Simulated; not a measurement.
# ZnCdS2: a closer look at a trial structure, part 2 of 3

The task, for ZnCdS2: get its elastic tensor, get the carriers' masses, repeat the electronic structure at other levels of theory and measure the bulk modulus from energies at several volumes.

DFT PBE, scalar-relativistic, plane waves, PAW. The steps go on from the part before.

## (3) Seeking the band edges over the whole zone

File input.yaml:

```yaml
crystal:
  lattice:
    - [3.9940601511, 0.0, 0.0]
    - [0.0, 3.9940601511, 0.0]
    - [0.0, 0.0, 5.7499944834]
  atoms:
    - { symbol: Zn, position: [0.0, 0.0, 0.5] }
    - { symbol: Cd, position: [0.5, 0.5, 0.0] }
    - { symbol: S, position: [0.5, 0.0, 0.2750343915] }
    - { symbol: S, position: [0.0, 0.5, 0.7249656085] }
basis:
  ecutwfc: 420
kpoints:
  mp_grid: { grid: [8, 8, 6] }
  band_path: { path: [VBM, CBM], npoints: 2 }
hamiltonian:
  xc: pbe
scf:
  occupations: { method: gaussian, width: 0.02 }
output:
  forces: false
  stress: false
  eigenvalues: true
checkpoint:
  read: start.run
  write: ck
  compress: false
  write_wavefunctions: false
  write_every: 100000
```

Command:

```sh
$ dft run input.yaml --threads 1 --pin off --max-ram 2560MiB --backend cpu --events-out ev --progress --plain --runs-dir out
```

The log of the run, shortened:

```text
Warning: checkpoint.read: basis.xc_grid differs: saved 2, current 1 (points along each axis for each point of the dense box; where the key is left out runs that use forces, runs that use the stress, dielectric runs by a finite field, finite-displacement phonons, runs of [...]
Warning: RAYON_NUM_THREADS=1 ignored (pool sized by the plan → 1); use --threads N
[...]
Pseudopotentials: kind: paw
Pseudopotential: Zn, paw, valence charge 12, recommended cutoff 420 eV (normal), Zn.paw
Pseudopotential: Cd, paw, valence charge 20, recommended cutoff 420 eV (normal), Cd.paw
[...]
NSCF: frozen V_eff on 40 k-points
NSCF: frozen V_eff on 40 k-points
NSCF: frozen V_eff on 40 k-points
NSCF: frozen V_eff on 12 k-points
NSCF: frozen V_eff on 7 k-points
NSCF: frozen V_eff on 8 k-points
NSCF: frozen V_eff on 5 k-points
NSCF: frozen V_eff on 5 k-points
NSCF: frozen V_eff on 5 k-points
NSCF: frozen V_eff on 5 k-points
NSCF: frozen V_eff on 3 k-points
SCF converged after 2 iterations
Free energy (F): -13380.496136 eV
[...]
E sigma→0 (E₀):  -13380.496136 eV
Fermi energy:    6.739686 eV
[...]
--- Band table (eV; the first three rows and the last of 60) ---
[... band rows left out ...]
[...]
```

Run time: 28 s. Hardware: 1 thread of Arm Neoverse V2, shared host; peak memory 0.37 GiB.

start.run is the saved state of the run that this one goes on from.

## (4) Eigenvalues a small step from each edge

input.yaml, as its differences from that of step 3:

```diff
@@ -14,3 +14,2 @@
   mp_grid: { grid: [8, 8, 6] }
-  band_path: { path: [VBM, CBM], npoints: 2 }
 hamiltonian:
@@ -23,2 +22,35 @@
   eigenvalues: true
+  eigenstates:
+    kpoints:
+      - [0.0, 0.0, 0.0]
+      - [0.012713488, 0.0, 0.0]
+      - [-0.012713488, 0.0, 0.0]
+      - [0.0, 0.012713488, 0.0]
+      - [0.0, -0.012713488, 0.0]
+      - [0.0, 0.0, 0.018302801]
+      - [0.0, 0.0, -0.018302801]
+      - [0.008989794, 0.008989794, 0.0]
+      - [-0.008989794, -0.008989794, 0.0]
+      - [0.008989794, 0.0, 0.012942035]
+      - [-0.008989794, 0.0, -0.012942035]
+      - [0.0, 0.008989794, 0.012942035]
+      - [0.0, -0.008989794, -0.012942035]
+      - [0.007340136, 0.007340136, 0.010567127]
+      - [-0.007340136, -0.007340136, -0.010567127]
+      - [0.0, 0.0, 0.0]
+      - [0.012713488, 0.0, 0.0]
+      - [-0.012713488, 0.0, 0.0]
+      - [0.0, 0.012713488, 0.0]
+      - [0.0, -0.012713488, 0.0]
+      - [0.0, 0.0, 0.018302801]
+      - [0.0, 0.0, -0.018302801]
+      - [0.008989794, 0.008989794, 0.0]
+      - [-0.008989794, -0.008989794, 0.0]
+      - [0.008989794, 0.0, 0.012942035]
+      - [-0.008989794, 0.0, -0.012942035]
+      - [0.0, 0.008989794, 0.012942035]
+      - [0.0, -0.008989794, -0.012942035]
+      - [0.007340136, 0.007340136, 0.010567127]
+      - [-0.007340136, -0.007340136, -0.010567127]
+    e_range: [-2.865728, 2.865728]
 checkpoint:
```

Command:

```sh
$ dft run input.yaml --threads 1 --pin off --max-ram 2560MiB --backend cpu --events-out ev --progress --plain --runs-dir out
```

The log of the run:

```text
[... 33 lines left out ...]
SCF 1 converged in 2 iterations: F = -13380.496136 eV  dr2 = 4.91e-9
NSCF: frozen V_eff on 30 k-points
SCF converged after 2 iterations
Free energy (F): -13380.496136 eV
Harris-Foulkes:  -13380.496136 eV  (|F-HF|=2.50e-9)
Internal energy: -13380.496136 eV  (E = F + TS)
E sigma→0 (E₀):  -13380.496136 eV
Fermi energy:    6.739686 eV
--- Per-component energies (eV) ---
  E_band       = -516.703537
  E_kinetic    = 848.552858
  E_local      = -6157.619615  (includes V_loc(G=0)·N_el)
  E_nonlocal   = 705.410507
  E_hartree    = 2741.648011
  E_xc         = -507.394238
  E_vxc        = -447.457283  (∫ρ·V_xc dr)
  E_paw        = -7112.986965  (= ΣΔE_a)
  E_vpaw       = -948.887655  (= ΣTr[D̂ρ^β])
  E_aug_tail   = -0.000329  (compensation charges beyond the density's cutoff)
  E_ewald      = -3898.106366
  E_smearing   = -0.000000  (= −TS)
  E_closure    = -0.000000  (closes the sum)
  Σ components = -13380.496136   (vs F -13380.496136, Δ=0.00e0)
--- Band table (eV; the first three rows and the last of 60) ---
  k-point 0: bands = ["-95.2676", "-56.3488", "-56.3488", "-56.3205", "-6.5133", "-5.6580", "-1.4850", "-1.4850", "-1.3616", "-1.3295", "-1.1593", "0.0258", "0.0258", "0.1107", "0.2876", "0.3424", "1.8514", "4.0807", "4.0807", "5.9026", "6.0567", "6.0567", "7.4224", "9.6935", "10.2223", "12.5351", "12.5362"]
  k-point 1: bands = ["-95.2676", "-56.3488", "-56.3488", "-56.3205", "-6.4690", "-5.7088", "-1.4851", "-1.4851", "-1.4127", "-1.3124", "-1.1591", "0.0180", "0.0180", "0.0813", "0.2485", "0.3422", "2.1177", "4.1838", "4.1838", "5.3476", "5.9046", "5.9046", "8.0374", "9.7895", "10.2661", "12.2185", "12.7666"]
  k-point 2: bands = ["-95.2676", "-56.3488", "-56.3488", "-56.3205", "-6.3552", "-5.8359", "-1.4887", "-1.4853", "-1.4853", "-1.3018", "-1.1587", "0.0026", "0.0026", "0.0179", "0.2140", "0.3417", "2.7546", "4.4513", "4.4595", "4.4595", "5.5367", "5.5367", "9.0501", "10.0352", "10.3352", "11.5318", "13.3831"]
  k-point 59: bands = ["-95.2676", "-56.3493", "-56.3493", "-56.3204", "-5.6765", "-5.6765", "-1.3877", "-1.2637", "-1.2042", "-1.0922", "-1.0922", "0.1352", "0.1371", "0.2812", "0.4623", "0.4623", "1.4494", "2.5118", "3.6119", "3.7010", "3.7010", "3.7808", "11.3517", "11.5641", "11.5641", "11.7600", "13.2767"]
```

It took 17 s on 1 thread of Arm Neoverse V2, shared host; peak memory 0.37 GiB.

The search puts the valence top at k = (0.000, 0.000, 0.000) and the conduction bottom at (0.000, 0.000, 0.000), 1.37 eV apart.

Effective masses from the curvature, by central differences over 0.02 1/Å, in electron masses along Cartesian directions (n/a: flat, of the wrong sign, or not an extremum):

```tsv
carrier	band	x	y	z	[110]	[101]	[011]	[111]
hole	22	3.72	3.72	0.79	0.80	1.30	1.30	0.80
hole	21	0.13	0.13	0.79	0.15	0.23	0.23	0.21
electron	23	0.14	0.14	0.15	0.14	0.14	0.14	0.14
```

Spin-orbit coupling is left out. With atoms this heavy it can split or remix the bands at the edges, so these masses can change.

## (5) Level of theory: r2SCAN

File input.yaml:

```yaml
crystal:
  lattice:
    - [3.9940601511, 0.0, 0.0]
    - [0.0, 3.9940601511, 0.0]
    - [0.0, 0.0, 5.7499944834]
  atoms:
    - { symbol: Zn, position: [0.0, 0.0, 0.5] }
    - { symbol: Cd, position: [0.5, 0.5, 0.0] }
    - { symbol: S, position: [0.5, 0.0, 0.2750343915] }
    - { symbol: S, position: [0.0, 0.5, 0.7249656085] }
basis:
  ecutwfc: 500
kpoints:
  mp_grid: { grid: [8, 8, 6] }
  band_path:
    path:
      - [[0.0, 0.0, 0.0], [0.0, 0.5, 0.0], [0.5, 0.5, 0.0], [0.0, 0.0, 0.0], [0.0, 0.0, 0.5], [0.0, 0.5, 0.5], [0.5, 0.5, 0.5], [0.0, 0.0, 0.5]]
      - [[0.0, 0.5, 0.0], [0.0, 0.5, 0.5]]
      - [[0.5, 0.5, 0.0], [0.5, 0.5, 0.5]]
    npoints: 14
hamiltonian:
  xc: r2scan
scf:
  occupations: { method: gaussian, width: 0.02 }
  n_extra_bands: 10
output:
  forces: true
  stress: true
  eigenvalues: true
  populations: true
  dos: { projected: true, de: 0.02, nscf_kmesh: { grid: [12, 12, 9] } }
  bader: true
  write_density: true
  write_potential: true
  elf: true
  volumetric_format: npy
```

Command:

```sh
$ dft run input.yaml --threads 1 --pin off --max-ram 2560MiB --backend cpu --events-out ev --progress --plain --runs-dir out
```

The log of the run:

```text
Warning: RAYON_NUM_THREADS=1 ignored (pool sized by the plan → 1); use --threads N
scf.n_extra_bands = 10 over 22 filled bands (N_el = 44.0): the run solves 32 bands
[... 2 set-up lines as earlier in the session ...]
Pseudopotential: Zn, paw, valence charge 12, recommended cutoff 500 eV (meta_gga), Zn.paw
Pseudopotential: Cd, paw, valence charge 20, recommended cutoff 500 eV (meta_gga), Cd.paw
Pseudopotential: S, paw, valence charge 6, recommended cutoff 500 eV (meta_gga), S.paw
Functional definition: r2SCAN
  parameter k0 = 0.174
  parameter k1 = 0.065
  parameter a1 = 4.9479
  exchange = r2scan_x(k0 = k0, k1 = k1, a1 = a1)
  correlation = r2scan_c
Crystal: 4 atoms, lattice volume = 91.727 Å³
Basis set: ecut = 500 eV, 2341 PW (Γ), exchange–correlation on 120×120×180 points (64 copies of the dense FFT grid, shifted against one another)
Bands: 32, of which v1, the nominal top of the filled ones, is band 22 counted from 1 (21 counted from 0)
[... 2 set-up lines as earlier in the session ...]
k-points: 60 of 384 (time reversal used)
[... 4 set-up lines as earlier in the session ...]
PAW frozen core: Zn, regenerated for the run's functional (the file was generated under x = pbe(κ = 0.804, μ = 0.2195149727645171), c = pbe(β = 0.06672455060314922))
PAW frozen core: Cd, regenerated for the run's functional (the file was generated under x = pbe(κ = 0.804, μ = 0.2195149727645171), c = pbe(β = 0.06672455060314922))
PAW frozen core: S, regenerated for the run's functional (the file was generated under x = pbe(κ = 0.804, μ = 0.2195149727645171), c = pbe(β = 0.06672455060314922))
PAW one-centre angular grid: Zn, 590 points (default); XC on 261 of its mesh's 2673 points in the sphere
PAW one-centre angular grid: Cd, 590 points (default); XC on 160 Gauss nodes
PAW one-centre angular grid: S, 302 points (default); XC on 160 Gauss nodes
[... 2 set-up lines as earlier in the session ...]
Functional: x = r2scan, c = r2scan; τ floored in thin density (d = 2e-4 eV/Å³)
SCF iter   1: F=—  HF=-13408.967065 eV  |F-HF|=—  |Δ(HF+E_count)|=         —  Δρ=1.12e-2  dr2=5.71e-2  dr2_τ=2.13e-2  ethr=1.77e-3  ⟨swp⟩=6.3  Hψ=8772  notcnv=0  defer=5
preconditioner: auto → Resta (q_TF=auto, 2.414 Å⁻¹)  ε∞=3.9  [insulator: Δε(μ)=1.826 eV  Ē_g=13.726 eV  σ=0.020 eV  W_gap=1.00  n_scr=20 (ndim 8)  ℏωp=23.3 eV  f_vac=0.088  D(μ)=0.00/eV (n_scr^D=0)  ε∞_Penn≈3.9]
SCF iter   2: F=—  HF=-13408.974609 eV  |F-HF|=—  |Δ(HF+E_count)|=   7.54e-3  Δρ=2.91e-3  dr2=4.05e-3  dr2_τ=6.98e-4  ethr=1.30e-4  ⟨swp⟩=2.0  Hψ=3442  notcnv=0  defer=220
SCF iter   3: F=—  HF=-13408.973445 eV  |F-HF|=—  |Δ(HF+E_count)|=   1.16e-3  Δρ=2.70e-3  dr2=3.14e-3  dr2_τ=1.81e-4  ethr=9.20e-6  ⟨swp⟩=2.0  Hψ=2838  notcnv=0  defer=220
SCF iter   4: F=—  HF=-13408.973680 eV  |F-HF|=—  |Δ(HF+E_count)|=   2.35e-4  Δρ=1.07e-3  dr2=5.72e-4  dr2_τ=3.05e-5  ethr=7.13e-6  ⟨swp⟩=1.4  Hψ=1762  notcnv=0  defer=220
SCF iter   5: F=—  HF=-13408.973751 eV  |F-HF|=—  |Δ(HF+E_count)|=   7.12e-5  Δρ=2.42e-4  dr2=3.77e-5  dr2_τ=2.86e-6  ethr=1.30e-6  ⟨swp⟩=2.0  Hψ=3020  notcnv=0  defer=220
SCF iter   6: F=—  HF=-13408.973755 eV  |F-HF|=—  |Δ(HF+E_count)|=   4.10e-6  Δρ=5.06e-5  dr2=2.39e-6  dr2_τ=4.91e-8  ethr=8.56e-8  ⟨swp⟩=2.1  Hψ=2784  notcnv=0  defer=220
SCF iter   7: F=—  HF=-13408.973755 eV  |F-HF|=—  |Δ(HF+E_count)|=   5.46e-7  Δρ=1.11e-5  dr2=1.30e-7  dr2_τ=4.97e-9  ethr=5.44e-9  ⟨swp⟩=2.0  Hψ=2707  notcnv=0  defer=220
SCF iter   8: F=-13408.973756 eV  HF=-13408.973756 eV  |F-HF|=5.02e-9  |Δ(HF+E_count)|=   4.74e-8  Δρ=2.89e-6  dr2=8.98e-9  dr2_τ=4.37e-10  ethr=2.27e-10  ⟨swp⟩=12.4  Hψ=12935  notcnv=0
SCF 1 converged in 8 iterations: F = -13408.973756 eV  dr2 = 8.98e-9
NSCF: frozen V_eff on 129 k-points
NSCF: frozen V_eff on 140 k-points
SCF converged after 8 iterations
Free energy (F): -13408.973756 eV
Harris-Foulkes:  -13408.973756 eV  (|F-HF|=5.02e-9)
Internal energy: -13408.973756 eV  (E = F + TS)
E sigma→0 (E₀):  -13408.973756 eV
Fermi energy:    6.709499 eV
--- Per-component energies (eV) ---
  E_band       = -551.828273
  E_kinetic    = 847.779077
  E_local      = -6165.561573  (includes V_loc(G=0)·N_el)
  E_nonlocal   = 710.351326
  E_hartree    = 2748.915728
  E_xc         = -474.763822
  E_vxc        = -487.074017  (∫ρ·V_xc dr)
  E_paw        = -7176.621160  (= ΣΔE_a)
  E_vpaw       = -984.158980  (= ΣTr[D̂ρ^β])
  E_aug_tail   = -0.000043  (compensation charges beyond the density's cutoff)
  E_vtau       = 29.006751  (kinetic-family band-sum trace: ∫τ·v_τ [+ j·A + Jᵃ·Aᵃ] dr)
  E_ewald      = -3898.106366
  E_core_change = -0.966923  (= ΣΔE_core)
  E_smearing   = -0.000000  (= −TS)
  E_closure    = 0.000000  (closes the sum)
  Σ components = -13408.973756   (vs F -13408.973756, Δ=0.00e0)
--- Forces (eV/Å), atoms counted from 1 ---
  atom   1  Zn    -0.00000000     0.00000000     0.00000000
  atom   2  Cd    -0.00000000     0.00000000     0.00000000
  atom   3  S      0.00000000     0.00000000     0.03745494
  atom   4  S      0.00000000     0.00000000    -0.03745494
  max |Σ_I F_I| component: 1.04e-17 eV/Å
--- Stress (GPa, compression-positive) ---
       -1.758366       0.000000      -0.000000
        0.000000      -1.758366       0.000000
       -0.000000       0.000000      -1.753398
  P = ⅓ Tr σ = -1.7567 GPa (-17.567 kbar)
--- Band table (eV; the first three rows and the last of 60) ---
  k-point 0: bands = ["-98.3280", "-58.5001", "-58.5001", "-58.4708", "-7.2931", "-6.4234", "-2.0309", "-2.0309", "-1.9005", "-1.8563", "-1.6935", "-0.3967", "-0.3967", "-0.2927", "-0.1227", "-0.0520", "1.5446", "3.7600", "3.7600", "5.6327", "5.7862", "5.7862", "7.6327", "9.7321", "10.3683", "12.7854", "12.7854", "12.7856", "15.9136", "17.6215", "17.6215", "17.7048"]
  k-point 1: bands = ["-98.3280", "-58.5001", "-58.5001", "-58.4708", "-7.2484", "-6.4745", "-2.0311", "-2.0311", "-1.9504", "-1.8408", "-1.6933", "-0.4047", "-0.4047", "-0.3256", "-0.1579", "-0.0522", "1.8171", "3.8663", "3.8663", "5.1230", "5.6319", "5.6319", "8.2055", "9.8397", "10.4207", "12.4502", "13.0231", "13.0231", "15.4105", "16.9425", "16.9425", "17.0991"]
  k-point 2: bands = ["-98.3280", "-58.5001", "-58.5001", "-58.4708", "-7.1338", "-6.6019", "-2.0316", "-2.0316", "-2.0273", "-1.8300", "-1.6929", "-0.4205", "-0.4205", "-0.3941", "-0.1881", "-0.0527", "2.4736", "4.1500", "4.1500", "4.2245", "5.2577", "5.2577", "9.2250", "10.1202", "10.5104", "11.7315", "13.6612", "13.6612", "14.4940", "15.7959", "15.7959", "15.9875"]
  k-point 59: bands = ["-98.3280", "-58.5006", "-58.5006", "-58.4707", "-6.4427", "-6.4427", "-1.9227", "-1.8059", "-1.7320", "-1.6191", "-1.6191", "-0.2813", "-0.2633", "-0.1165", "0.0581", "0.0581", "1.1367", "2.2404", "3.2783", "3.3844", "3.3844", "3.4395", "11.6080", "11.6080", "11.6117", "12.0312", "13.5715", "13.5715", "13.9874", "14.4373", "18.0833", "18.2676"]
--- Löwdin populations: 4 sites ---
  site symbol       q [e]
     0     Zn     10.7006
     1     Cd     18.7064
     2      S      7.1120
     3      S      7.1120
  spilling = 0.008387 (of n_electrons = 44.000000)
--- Bader charges: 4 sites ---
  site symbol  charge [e]  shift [e]
     0     Zn      0.9750     0.0027
     1     Cd      0.9306     0.0034
     2      S     -0.9528     0.0004
     3      S     -0.9528     0.0004
  estimated error of the sums over rays = 3.1e-4 e
```

It took 2.8 min on 1 thread of Arm Neoverse V2, shared host; peak memory 0.68 GiB.

By site:

```tsv
atom	Löwdin electrons	Bader charge (e)	Bader volume (Å³)
Zn1	10.70	+0.97	14.0
Cd2	18.71	+0.93	20.5
S3	7.11	-0.95	28.6
S4	7.11	-0.95	28.6
```

The Löwdin counts miss 0.37 of the 44 electrons, which the atomic orbitals do not span, so they are no charges.

From bands.tsv, the levels nearest the gap at the path's corners, in eV from the valence-band top:

```tsv
point	band 19	band 20	band 21	band 22	band 23	band 24	band 25	band 26
Γ	-2.03	-0.15	0.00	0.00	1.85	3.95	4.58	7.00
X	-2.45	-2.03	-1.06	-0.60	4.67	5.03	6.33	6.61
M	-2.14	-2.00	-2.00	-1.88	3.80	3.80	4.28	4.82
Γ	-2.03	-0.15	0.00	0.00	1.85	3.95	4.58	7.00
Z	-1.39	-1.39	-0.82	-0.82	4.21	4.27	5.12	5.18
R	-1.05	-0.86	-0.79	-0.55	3.39	3.54	6.88	7.39
A	-2.51	-2.40	-2.40	-2.35	5.82	5.82	5.83	6.25
Z	-1.39	-1.39	-0.82	-0.82	4.21	4.27	5.12	5.18
X	-2.45	-2.03	-1.06	-0.60	4.67	5.03	6.33	6.61
R	-1.05	-0.86	-0.79	-0.55	3.39	3.54	6.88	7.39
M	-2.14	-2.00	-2.00	-1.88	3.80	3.80	4.28	4.82
A	-2.51	-2.40	-2.40	-2.35	5.82	5.82	5.83	6.25
```

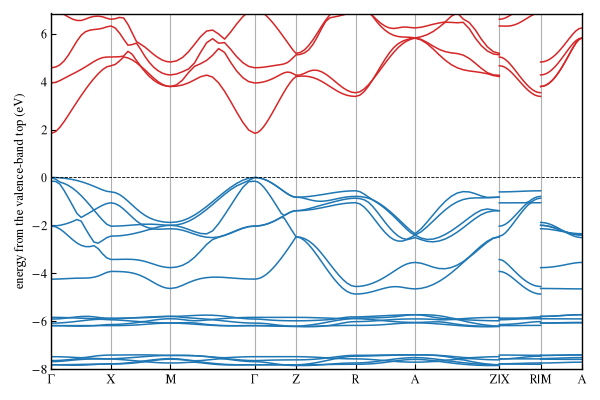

Bands along the path; filled bands blue, empty bands red. Deeper bands lie below the window drawn.

States per cell in windows of 1 eV, from dos.tsv and pdos.tsv (zero at the valence-band top):

```
from  to  total  Zn 3d  Cd 5s  Cd 4d  S 3p
  -7  -6   4.70   4.28   0.02   0.04  0.32
  -6  -5   5.30   5.02   0.02   0.07  0.12
  -5  -4   1.86   0.08   0.15   0.04  1.19
  -4  -3   1.50   0.10   0.25   0.04  0.96
  -3  -2   2.48   0.10   0.06   0.07  2.07
  -2  -1   3.96   0.16   0.04   0.10  3.47
  -1   0   2.20   0.07   0.01   0.08  1.97
   0   1   0.00   0.00   0.00   0.00  0.00
   1   2   0.00   0.00   0.00   0.00  0.00
   2   3   0.08   0.00   0.03   0.00  0.01
   3   4   0.74   0.00   0.22   0.00  0.14
   4   5   2.69   0.00   0.63   0.00  0.46
   5   6   1.97   0.00   0.19   0.00  0.31
   6   7   2.33   0.00   0.06   0.00  0.18
```

Below -7 eV lie 22 or so more states.

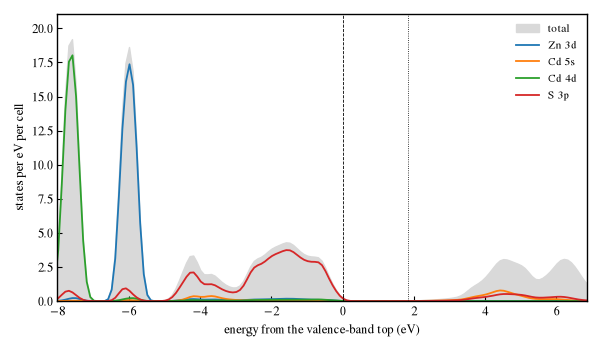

Total and projected density of states, smoothed over about 0.40 eV. The dotted line marks the lowest empty level found on the path.

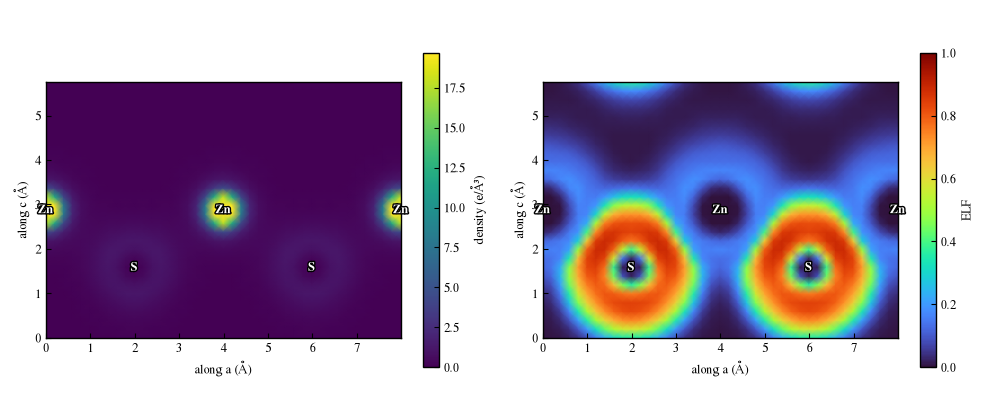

Density (left) and ELF (right) in a lattice plane of the grid's cell (edges 3.99 and 5.75 Å, at 0.000 of the third edge), which holds Zn and S. Only atoms in the plane are labelled; the density scale stops at 19.69 e/Å³. Both are smooth fields of the valence electrons: close to the nuclei they are not physical.

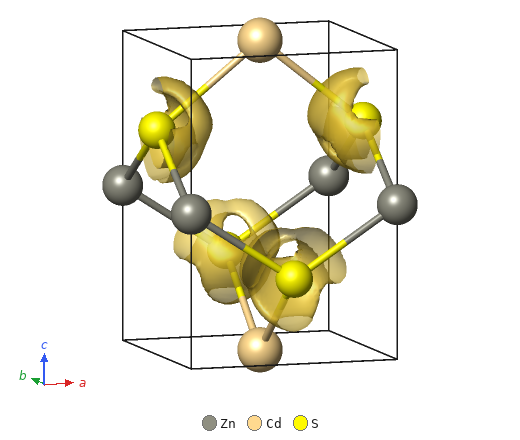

Surface of ELF = 0.83, drawn in one cell.

The highest ELF values outside the cores: 0.89 on the S–Zn line, 0.8 Å from S; 0.89 on the S–Cd line, 0.8 Å from S.

## (6) Comparison of the levels of theory

```tsv
level	gap (eV)	pressure (GPa)	CPU time	against the first
PBE	1.37	0.0	1.7 min	× 1
r2SCAN	1.85	-1.8	2.8 min	× 1.7
```

All at the geometry relaxed with the first.

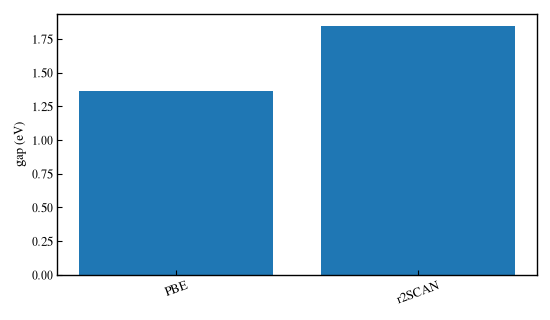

The gap at each level.

[end of part 2 of 3]
